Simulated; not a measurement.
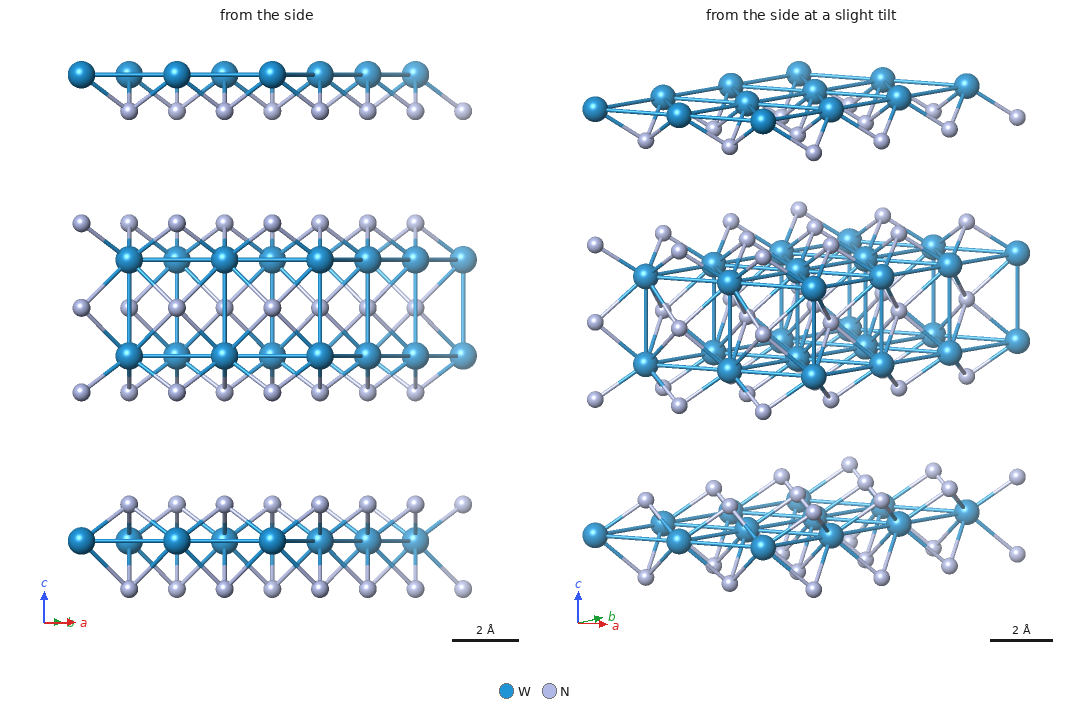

A ball-and-stick picture of a periodic slab, seen from the side and from the side at a slight tilt. The surface normal points up in side views; the vacuum is left out. 3×4 cells are drawn in the plane, with atoms at the edges repeated.

The cell holds 4 W, 6 N.

**Which elements lie outermost on each side?**

The top face ends in W, the bottom face in N. The faces differ, so the slab can carry a dipole.

**What is the thickness of the slab?**

About 16 Å from the lowest to the highest atom.

**Count the planes and say what each contains, starting at the top.**

Ten planes: W / N / N / W / N / W / N / N / W / N.

The starting point was a structure listed in the Materials Project. The crystal was then opened or pressed together across a cut. It was run through an electronic-structure code as a DFT input.

At this level of theory the run's own cell isn't at rest (forces up to 3.4 eV/Å), so its distances can differ from those at equilibrium, the more so the softer the solid.

Timing: the PBE single point behind this (10 atoms in its input) took 27 s (wall time) on 2 threads of virtual AMD Turin (Zen 5), with a peak memory of 0.76 GiB. The host was shared, so the time is rough. The program was a development build.
